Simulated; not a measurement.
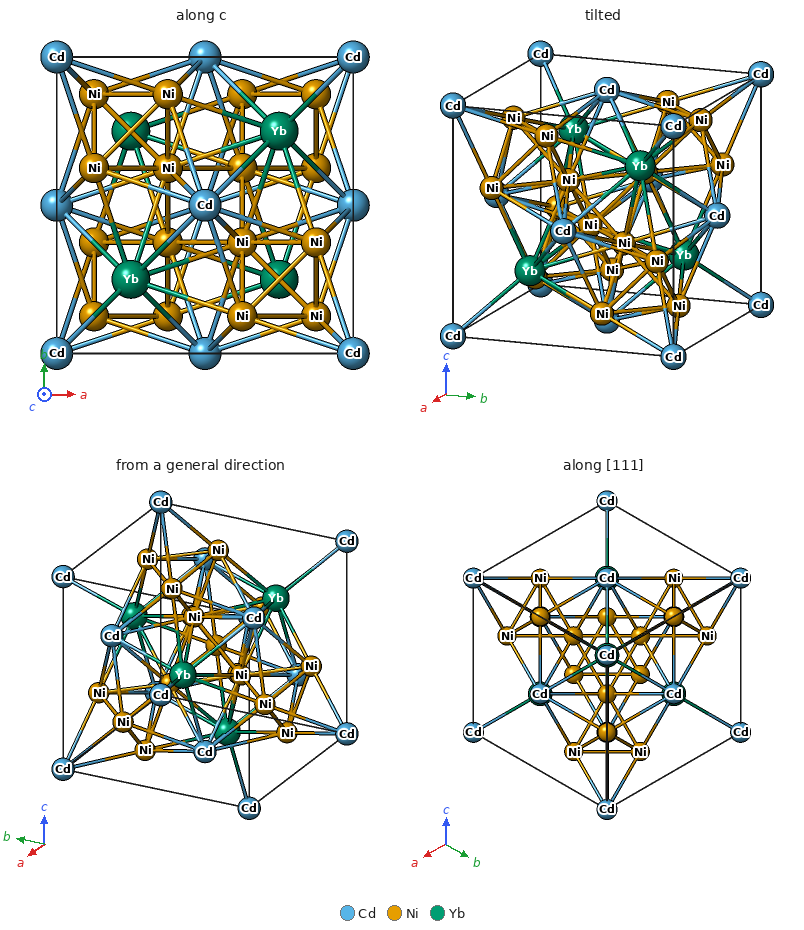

Structure drawing (ball-and-stick), viewed along the c axis, slightly off an axis, from a general direction and along [111]. One conventional unit cell is framed, with atoms on its boundary repeated.

The box has a = 7.02 Å, b = 7.02 Å, c = 7.02 Å, α = 90.00°, β = 90.00°, γ = 90.00°.

Connected in the drawing: Cd–Ni up to 3.26 Å, Cd–Yb up to 3.33 Å, Ni–Ni up to 2.77 Å, Ni–Yb up to 3.26 Å (cut-off distances).

> Formula?

YbCdNi$_{4}$. The cell holds 4 Yb, 4 Cd, 16 Ni, counting shared atoms by their share.

> Which Bravais lattice does it have?

Face-centred cubic.

> What are the neighbours of Ni?

Six Ni, three Cd and three Yb (about 2.5 Å to Ni, 2.9 Å to Cd, 2.9 Å to Yb).

> Describe the connectivity.

The bonds build a three-dimensional framework.

It goes back to a structure listed in the Materials Project. Earlier steps of the study, as a rule a relaxation of our own, may have changed the cell and positions, so they can lie some per cent off the listed ones. It went into a calculation with the program.

Run time: the PBE single point behind this (24 atoms in its input) needed 98 s on 8 threads of Arm Neoverse V1, with a peak memory of 3.5 GiB. Command: `dft run input.yaml --threads 8 --pin off --max-ram 14336MiB --backend cpu --events-out ev --progress --plain --runs-dir out`. The host was shared, and the program was a development build.
